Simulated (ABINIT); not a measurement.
## Optical-spectrum calculation of AlCu (part 2 of 2)

The same run, continued: AlCu (2 atoms in the cell); Kohn-Sham DFT of a periodic cell, LDA, PseudoDojo NC SR LDA v0.4.1 standard, no spin polarisation (ABINIT 10.8.3); cutoff 1251.72 eV, 16×16×16 k-mesh, fermi-dirac of 0.136 eV. The structure derives from a Materials Project entry.

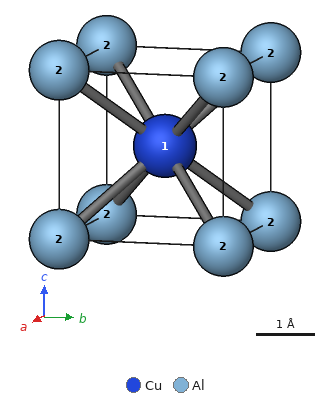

Figure 1. The structure (ball-and-stick view of the cell of the calculation, seen slightly off an axis; atoms are numbered from 1 in the order of the input). An atom can appear more than once, as a periodic image.

## The program's output, continued
```
 Mean square residual over all n,k,spin=   18.484E-08; max=  11.088E-05
 reduced coordinates (array xred) for    2 atoms
       0.500000000000      0.500000000000      0.500000000000
       0.000000000000      0.000000000000      0.000000000000
 rms dE/dt=  0.0000E+00; max dE/dt=  0.0000E+00; dE/dt below (all hartree)
    1       0.000000000000      0.000000000000      0.000000000000
    2       0.000000000000      0.000000000000      0.000000000000

 cartesian coordinates (angstrom) at end:
    1      1.49875450000000     1.49875450000000     1.49875450000000
    2      0.00000000000000     0.00000000000000     0.00000000000000

 cartesian forces (hartree/bohr) at end:
    1     -0.00000000000000    -0.00000000000000    -0.00000000000000
    2     -0.00000000000000    -0.00000000000000    -0.00000000000000
 frms,max,avg= 0.0000000E+00 0.0000000E+00   0.000E+00  0.000E+00  0.000E+00 h/b

 cartesian forces (eV/Angstrom) at end:
    1     -0.00000000000000    -0.00000000000000    -0.00000000000000
    2     -0.00000000000000    -0.00000000000000    -0.00000000000000
 frms,max,avg= 0.0000000E+00 0.0000000E+00   0.000E+00  0.000E+00  0.000E+00 e/A
 length scales=  5.664471069944  5.664471069944  5.664471069944 bohr
              =  2.997509000000  2.997509000000  2.997509000000 angstroms
 Fermi (or HOMO) energy (hartree) =   0.35331   Average Vxc (hartree)=  -0.43478
 Eigenvalues (hartree) for nkpt= 120  k points:
 kpt#   1, nband= 15, wtk=  0.00195, kpt=  0.0313  0.0313  0.0313 (reduced coord)
  -3.80369   -2.25444   -2.25444   -2.25444   -0.06491    0.17708    0.17708    0.21354
   0.21366    0.21366    0.48500    0.48500    0.48997    0.60381    0.60381
      occupation numbers for kpt#   1
   2.00000    2.00000    2.00000    2.00000    2.00000    2.00000    2.00000    2.00000
   2.00000    2.00000    0.00000    0.00000    0.00000    0.00000    0.00000
 prteigrs : prtvol=0 or 1, do not print more k-points.

--- !EnergyTerms
iteration_state     : {dtset: 1, }
comment             : Components of total free energy in Hartree
kinetic             :  8.75947978900948E+01
hartree             :  7.62031819811386E+01
xc                  : -2.41498897699202E+01
Ewald energy        : -1.00734980715717E+02
psp_core            :  2.70322455449771E+00
local_psp           : -2.00361567761794E+02
non_local_psp       : -3.30899308582191E+01
internal            : -1.91835164679919E+02
'-kT*entropy'       : -1.56532319575248E-03
total_energy        : -1.91836730003115E+02
total_energy_eV     : -5.22014335628074E+03
band_energy         : -1.84949113217919E+01
...

 Cartesian components of stress tensor (hartree/bohr^3)
  sigma(1 1)=  3.06635309E-04  sigma(3 2)=  0.00000000E+00
  sigma(2 2)=  3.06635309E-04  sigma(3 1)=  0.00000000E+00
  sigma(3 3)=  3.06635309E-04  sigma(2 1)=  0.00000000E+00

-Cartesian components of stress tensor (GPa)         [Pressure= -9.0215E+00 GPa]
- sigma(1 1)=  9.02152224E+00  sigma(3 2)=  0.00000000E+00
- sigma(2 2)=  9.02152224E+00  sigma(3 1)=  0.00000000E+00
- sigma(3 3)=  9.02152224E+00  sigma(2 1)=  0.00000000E+00

================================================================================
== DATASET  2 ==================================================================

--- !DatasetInfo
iteration_state: {dtset: 2, }
dimensions: {natom: 2, nkpt: 120, mband: 23, nsppol: 1, nspinor: 1, nspden: 1, mpw: 2731, }
cutoff_energies: {ecut:  46.0, pawecutdg:  -1.0, }
electrons: {nelect:   2.20000000E+01, charge:   0.00000000E+00, occopt:   3.00000000E+00, tsmear:   4.99790782E-03, }
meta: {optdriver: 0, ionmov: 0, optcell: 0, iscf: -3, paral_kgb: 0, }
...

 mkfilename : getden/=0, take file _DEN from output of DATASET   1.

 Exchange-correlation functional for the present dataset will be:
  LDA: Perdew-Wang 92 LSD fit to Ceperley-Alder data - ixc=7
  J.P.Perdew and Y.Wang, PRB 45, 13244 (1992)

 Real(R)+Recip(G) space primitive vectors, cartesian coordinates (Bohr,Bohr^-1):
 R(1)=  5.6644711  0.0000000  0.0000000  G(1)=  0.1765390  0.0000000  0.0000000
 R(2)=  0.0000000  5.6644711  0.0000000  G(2)=  0.0000000  0.1765390  0.0000000
 R(3)=  0.0000000  0.0000000  5.6644711  G(3)=  0.0000000  0.0000000  0.1765390
 Unit cell volume ucvol=  1.8175154E+02 bohr^3
 Angles (23,13,12)=  9.00000000E+01  9.00000000E+01  9.00000000E+01 degrees

 getcut: wavevector=  0.0000  0.0000  0.0000  ngfft=  36  36  36
         ecut(hartree)=     46.000   => boxcut(ratio)=   2.08161
--------------------------------------------------------------------------------

================================================================================

--- !BeginCycle
iteration_state: {dtset: 2, }
solver: {iscf: -3, nstep: 120, nline: 4, wfoptalg: 0, }
tolerances: {tolwfr: 1.00E-12, }
...

     iter   Etot(hartree)      deltaE(h)  residm     vres2
 Non-SCF case, kpt    1 (  0.03125  0.03125  0.03125), residuals and eigenvalues=
  5.04E-13  2.62E-13  3.98E-13  2.93E-13  9.26E-13  8.51E-13  3.05E-13  9.42E-13
  5.62E-13  8.16E-13  8.88E-13  4.01E-13  2.15E-13  5.34E-13  6.22E-13  4.28E-13
  8.93E-13  8.92E-13  9.46E-13  2.19E-07  3.22E-06  1.71E-05  9.85E-06
 -3.8037E+00 -2.2544E+00 -2.2544E+00 -2.2544E+00 -6.4913E-02  1.7708E-01
  1.7708E-01  2.1354E-01  2.1366E-01  2.1366E-01  4.8500E-01  4.8500E-01
  4.8997E-01  6.0381E-01  6.0381E-01  7.1907E-01  1.0041E+00  1.0075E+00
  1.0075E+00  1.1024E+00  1.1024E+00  1.1229E+00  1.1271E+00
 prteigrs : prtvol=0 or 1, do not print more k-points.

--- !ResultsGS
iteration_state: {dtset: 2, }
comment   : Summary of ground state results
lattice_vectors:
- [  5.6644711,   0.0000000,   0.0000000, ]
- [  0.0000000,   5.6644711,   0.0000000, ]
- [  0.0000000,   0.0000000,   5.6644711, ]
lattice_lengths: [   5.66447,    5.66447,    5.66447, ]
lattice_angles: [ 90.000,  90.000,  90.000, ] # degrees, (23, 13, 12)
lattice_volume:   1.8175154E+02
convergence: {deltae:  0.000E+00, res2:  0.000E+00, residm:  9.987E-13, diffor:  0.000E+00, }
etotal    :  -1.91836730E+02
entropy   :   0.00000000E+00
fermie    :   3.53305882E-01
cartesian_stress_tensor: null
pressure_GPa: null
xred      :
- [  5.0000E-01,   5.0000E-01,   5.0000E-01, Cu]
- [  0.0000E+00,   0.0000E+00,   0.0000E+00, Al]
cartesian_forces: null
force_length_stats: {min: null, max: null, mean: null, }
...

 Integrated electronic density in atomic spheres:
 ------------------------------------------------
 Atom  Sphere_radius  Integrated_density
    1        2.00000         17.37218769
    2        2.00000          0.89203245
================================================================================

 ----iterations are completed or convergence reached----

 Mean square residual over all n,k,spin=   50.380E-14; max=  99.871E-14
 reduced coordinates (array xred) for    2 atoms
       0.500000000000      0.500000000000      0.500000000000
       0.000000000000      0.000000000000      0.000000000000

 cartesian coordinates (angstrom) at end:
    1      1.49875450000000     1.49875450000000     1.49875450000000
    2      0.00000000000000     0.00000000000000     0.00000000000000
 length scales=  5.664471069944  5.664471069944  5.664471069944 bohr
              =  2.997509000000  2.997509000000  2.997509000000 angstroms
 Eigenvalues (hartree) for nkpt= 120  k points:
 kpt#   1, nband= 23, wtk=  0.00195, kpt=  0.0313  0.0313  0.0313 (reduced coord)
  -3.80369   -2.25444   -2.25444   -2.25444   -0.06491    0.17708    0.17708    0.21354
   0.21366    0.21366    0.48500    0.48500    0.48997    0.60381    0.60381    0.71907
   1.00405    1.00750    1.00750    1.10239    1.10240    1.12289    1.12711
      occupation numbers for kpt#   1
   2.00000    2.00000    2.00000    2.00000    2.00000    2.00000    2.00000    2.00000
   2.00000    2.00000    0.00000    0.00000    0.00000    0.00000    0.00000    0.00000
   0.00000    0.00000    0.00000    0.00000    0.00000    0.00000    0.00000
 prteigrs : prtvol=0 or 1, do not print more k-points.

--- !EnergyTerms
iteration_state     : {dtset: 2, }
comment             : Components of total free energy in Hartree
kinetic             :  8.75947987483086E+01
hartree             :  7.62031819811386E+01
xc                  : -2.41498897699202E+01
Ewald energy        : -1.00734980715717E+02
psp_core            :  2.70322455449771E+00
local_psp           : -2.00361567761794E+02
non_local_psp       : -3.30899312164622E+01
internal            : -1.91835164179949E+02
'-kT*entropy'       : -1.56532319479122E-03
total_energy        : -1.91836729503143E+02
...

--- !EnergyTermsDC
iteration_state     : {dtset: 2, }
comment             : '"Double-counting" decomposition of free energy'
band_energy         : -1.84949113889652E+01
Ewald energy        : -1.00734980715717E+02
psp_core            :  2.70322455449771E+00
xc_dc               : -7.53084971297358E+01
internal            : -1.91835164679921E+02
'-kT*entropy'       : -1.56532319479122E-03
total_energy_dc     : -1.91836730003116E+02
...

================================================================================
== DATASET  3 ==================================================================

--- !DatasetInfo
iteration_state: {dtset: 3, }
dimensions: {natom: 2, nkpt: 120, mband: 19, nsppol: 1, nspinor: 1, nspden: 1, mpw: 2731, }
cutoff_energies: {ecut:  46.0, pawecutdg:  -1.0, }
electrons: {nelect:   2.20000000E+01, charge:   0.00000000E+00, occopt:   3.00000000E+00, tsmear:   4.99790782E-03, }
meta: {optdriver: 8, wfk_task: 7, }
...

 mkfilename : getwfk/=0, take file _WFK from output of DATASET   2.

 Exchange-correlation functional for the present dataset will be:
  LDA: Perdew-Wang 92 LSD fit to Ceperley-Alder data - ixc=7
  J.P.Perdew and Y.Wang, PRB 45, 13244 (1992)

--------------------------------------------------------------------------------

 Computation of velocity matrix elements (DDK)

 Parameters extracted from the Abinit header:
    ecut:     46.0
    nkpt:    4096
    mband:   23
    nsppol:  1
    nspinor: 1
    useylm:  0
    inclvkb: 2
    bmin: 1, bmax: 23
    Computing diagonal and off-diagonal matrix elements
    Between band index bmin: 1, bmax: 23

== END DATASET(S) ==============================================================
================================================================================

 -outvars: echo values of variables after computation  --------
            acell      5.6644710699E+00  5.6644710699E+00  5.6644710699E+00 Bohr
           etotal1    -1.9183673000E+02
           etotal2    -1.9183673000E+02
           etotal3     0.0000000000E+00
            fcart1    -0.0000000000E+00 -0.0000000000E+00 -0.0000000000E+00
                      -0.0000000000E+00 -0.0000000000E+00 -0.0000000000E+00
            fcart3     0.0000000000E+00  0.0000000000E+00  0.0000000000E+00
                       0.0000000000E+00  0.0000000000E+00  0.0000000000E+00
           strten1     3.0663530852E-04  3.0663530852E-04  3.0663530852E-04
                       0.0000000000E+00  0.0000000000E+00  0.0000000000E+00
           strten3     0.0000000000E+00  0.0000000000E+00  0.0000000000E+00
                       0.0000000000E+00  0.0000000000E+00  0.0000000000E+00
           xangst      1.4987545000E+00  1.4987545000E+00  1.4987545000E+00
                       0.0000000000E+00  0.0000000000E+00  0.0000000000E+00
             xred      5.0000000000E-01  5.0000000000E-01  5.0000000000E-01
                       0.0000000000E+00  0.0000000000E+00  0.0000000000E+00
 Calculation completed.
```

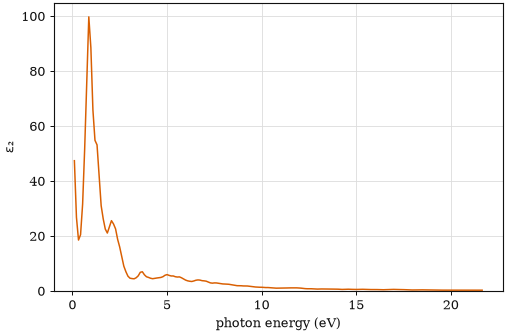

Figure 2. Imaginary part of the dielectric function (first component that the program prints). The highest peak, 99.8, lies at 0.87 eV.

This output came from the following input.

## The input
```
ndtset 3

pp_dirpath "./"
pseudos "Cu.upf, Al.upf"

acell 2.997509 2.997509 2.997509 Angstrom
rprim
     1.0000000000     0.0000000000     0.0000000000
     0.0000000000     1.0000000000     0.0000000000
     0.0000000000     0.0000000000     1.0000000000
ntypat 2
znucl 29 13
natom 2
typat 1 2
xred
            1/2            1/2            1/2
            0.0            0.0            0.0

ecut 46.0

ngkpt 16 16 16
nshiftk 1
shiftk 0.5 0.5 0.5
istwfk *1

ixc 7

occopt 3
tsmear 0.136 eV

nstep 80

iomode 3
prteig 0
prtebands 0

nband1 15
tolvrs1 1.0e-12
prtden1 1
prtwf1 0
kptopt1 1

iscf2 -3
getden2 1
nband2 23
nbdbuf2 4
tolwfr2 1.0e-12
nstep2 120
prtden2 0
kptopt2 1

optdriver3 8
wfk_task3 "wfk_optics_fullbz"
getwfk3 2
nband3 19
kptopt3 1
prtevk3 1
inclvkb3 2
```

## File optic.abi
```
&FILES
 ddkfile_1 = 'runo_DS3_1_EVK.nc',
 ddkfile_2 = 'runo_DS3_2_EVK.nc',
 ddkfile_3 = 'runo_DS3_3_EVK.nc',
 wfkfile = 'runo_DS3_WFK.nc'
/
&PARAMETERS
 broadening = 0.005512,
 domega = 0.002,
 maxomega = 0.8,
 scissor = 0.000000,
 tolerance = 0.002
/
&COMPUTATIONS
 num_lin_comp = 1,
 lin_comp = 11,
 num_nonlin_comp = 0
/
```

Run as:
```bash
mpirun --bind-to none -np 4 abinit run.abi > log 2>&1
optic optic.abi > optic.log 2>&1
```

## Results in brief

- outcome: converged
- space group (tolerance 0.01 Å): Pm-3m (221)
- electrons treated: 22
- free energy: −5220.1434 eV
- Fermi energy: 9.614 eV
- pressure: −9.02 GPa
- largest force (length of the vector): under 0.001 eV/Å
- hardware: 4 threads of Arm Neoverse V2, 24 GiB of memory available, shared host

## Remarks

Further notes kept with the run: Slow version without MPI-IO support. Processors send data to master. Points of doubt noted for this run: no intraband term. The cell is under a tension of 9.0 GPa at this level, so it is not at its equilibrium volume.
